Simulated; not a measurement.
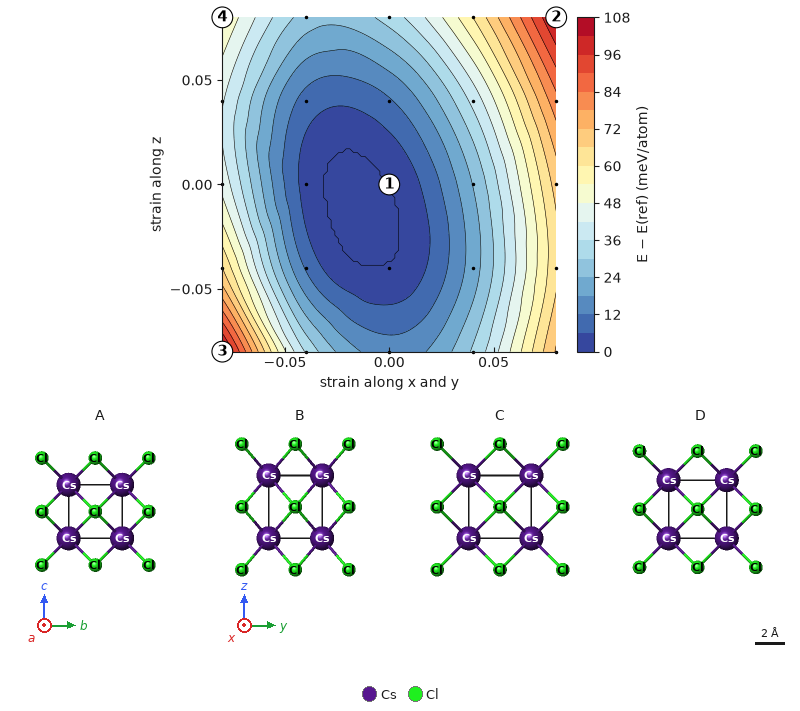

A scan of crystalline CsCl (Pm-3m): the cell is strained equally along x and y and separately along z, with the atoms kept at their fractional coordinates. x, y and z are the Cartesian axes of the input. The map is interpolated between the computed points (dots). The frames are shuffled; each belongs to one numbered point. The picture is a ball-and-stick view of the cell of the calculation, seen along the a axis.

Theory: DFT PBEsol, scalar-relativistic, plane waves, PAW. Settings: plane-wave cutoff 420 eV; k-point mesh 6 × 6 × 6; occupations gaussian; smearing width 0.05 eV; no spin polarisation. Energies (free energies at the smearing named) are counted from the cell as listed in its source, which wasn't relaxed.

Which frame belongs to which numbered point?

Answer. Point 1 is frame D, at (0.000, 0.000) and 0.0 meV/atom; 2 is frame C, at (0.080, 0.080) and 103.4 meV/atom; 3 is frame A, at (−0.080, −0.080) and 105.3 meV/atom; 4 is frame B, at (−0.080, 0.080) and 53.4 meV/atom. In pairs of (strain along x and y; strain along z): the lowest computed point lies at (0.000, 0.000) (0.0 meV/atom), the highest at (−0.080, −0.080) (105.3 meV/atom). The valley is tilted: raising the in-plane strain is made harder by raising the strain along z (cross term 0.25 of the geometric mean of the two curvatures). Over the ranges scanned the energy rises more along the first axis, the in-plane strain. The pressure runs from −2.4 GPa at (0.080, 0.080) to 6.8 GPa at (−0.080, −0.080).

Cost: 25 of the runs behind this (PBEsol single point; inputs of 2 atoms) took 0.97 to 2.1 s of wall time each (median 1.8 s), on one thread (processor not recorded). The program was a development build.
